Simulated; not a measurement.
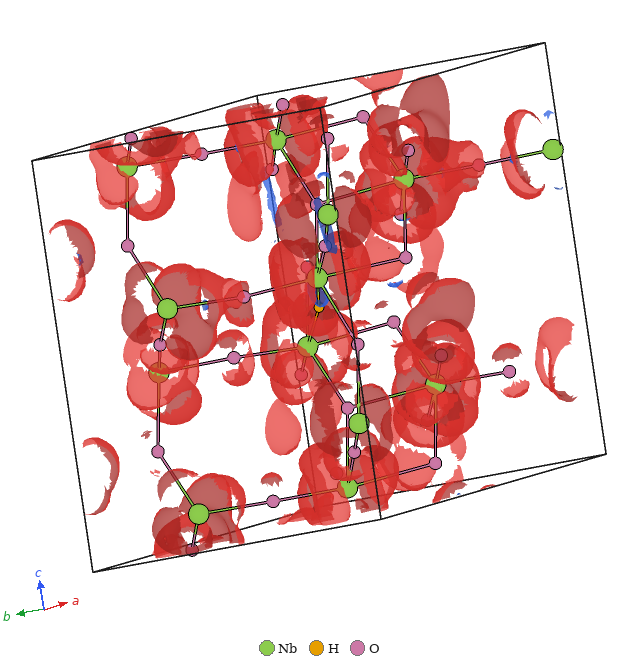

Figure 1: H on an oxygen site in Nb2O5 (42-site supercell, charge −1 at the neutral defect's positions). Change of density from the neutral defect, for each electron added, positive where density is gained: red surfaces at +0.003 and blue ones at −0.003 1/Å³, in the supercell (defect at the centre) seen at an oblique angle (the regions close to the nuclei are left out). Cores are masked to 1.0 Å (Nb), 0.4 Å (H) and 0.6 Å (O).

Host space group C2/m; k mesh 2×2×1, Gaussian smearing of 0.05 eV; spin-polarised; the charge is compensated by a uniform background, with no correction for the cell's size. The host cell comes from a database of computed structures, not from a measurement. Periodic copies of the defect are only 7.8 Å apart, so its states may overlap. The defect started at one place with small seeded moments; other sites and spin states weren't tried.

These are results of an electronic-structure code, DFT PBE, scalar-relativistic, plane waves, PAW, not measurements.

Core electrons are frozen (PAW), so the fields are smoothed inside the atomic spheres.

Q: Does the defect hold the charge?

A: The map is the change of the whole density, so it holds the host's screening as well as the carrier: under 10 % of it stands above the even share that like atoms far from the site hold, and about 25 % lies on the eleven atoms within 2.9 Å of the site, out of 42. Shares are sums over atomic cells sized by the Bader volumes. Neither charge state keeps a moment in this calculation; in the one with an odd electron count both spins share partly filled bands, which isn't shown to be the ground state. The charged cell has no gap at its Fermi level and the moment changes by less than the charge: the charge is exchanged largely with partly filled bands or levels, so in this small cell it isn't a clean charge state of the defect, whatever the isolated defect does. The neutral cell has no gap at its Fermi level: its highest electrons sit in a partly filled band, so moments needn't be whole; PBE's narrow gaps, its spreading of carriers and the small cell can add to this.

Run times: 4.7 min (charged defect), 16 s (perfect supercell) and 3.9 min (neutral defect), on 4 threads of Arm Neoverse N1 (shared host).
